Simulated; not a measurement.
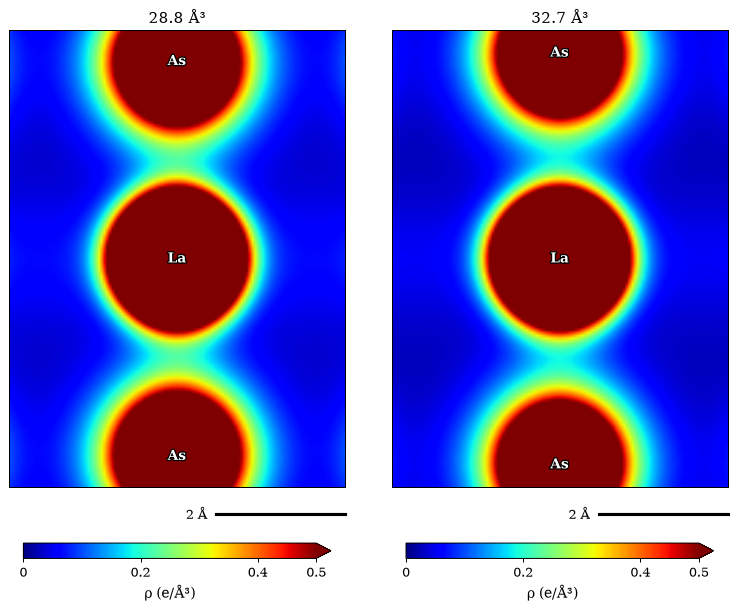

LaAs. The valence pseudo-density of cells scaled evenly to different volumes (given per atom above each panel), on the (11̄0) plane of each (indices in the axes of the cell below), at one length scale and on one colour scale.

Level of theory: DFT PBE, scalar-relativistic, plane waves, PAW.

In a PAW calculation such maps are meaningful between the atoms, not at the nuclei.

The largest cell:

```xyz
2
Lattice="0.0000 3.1978 3.1978 3.1978 0.0000 3.1978 3.1978 3.1978 0.0000" Properties=species:S:1:pos:R:3 pbc="T T T"
La    3.1978    3.1978    3.1978
As    0.0000    0.0000    0.0000
```

| volume (Å³/atom) | La–As contact in the plane (Å) | ρ at its midpoint (e/Å³) | pressure (GPa) | 
| --- | --- | --- | --- |
| 28.84 | 3.067 | 0.226 | 2.1 | 
| 29.73 | 3.098 | ? | ? | 
| 32.70 | 3.198 | 0.187 | −5.1 | 

Q: What values belong in the row with question marks?

A: Over the known rows ln ρ falls by 1.45 per Å of La–As distance (the line through the two), which gives 0.216 e/Å³ at 3.098 Å; the calculation gives 0.216 e/Å³. For the pressure, a straight line in volume between the neighbouring rows gives 0.4 GPa; the calculation gives 0.0, lower because pressure rises ever faster on compression.

Wall times with 2 atoms in the input: PBE single point (2 runs), 4 to 4.5 s each on one thread of Intel Xeon 6975P-C (Granite Rapids); PBE cell relaxation, 25 s on one thread of Arm Neoverse V1. Each time covers all that its run computed. The hosts were shared, so the times are rough. The program was a development build.
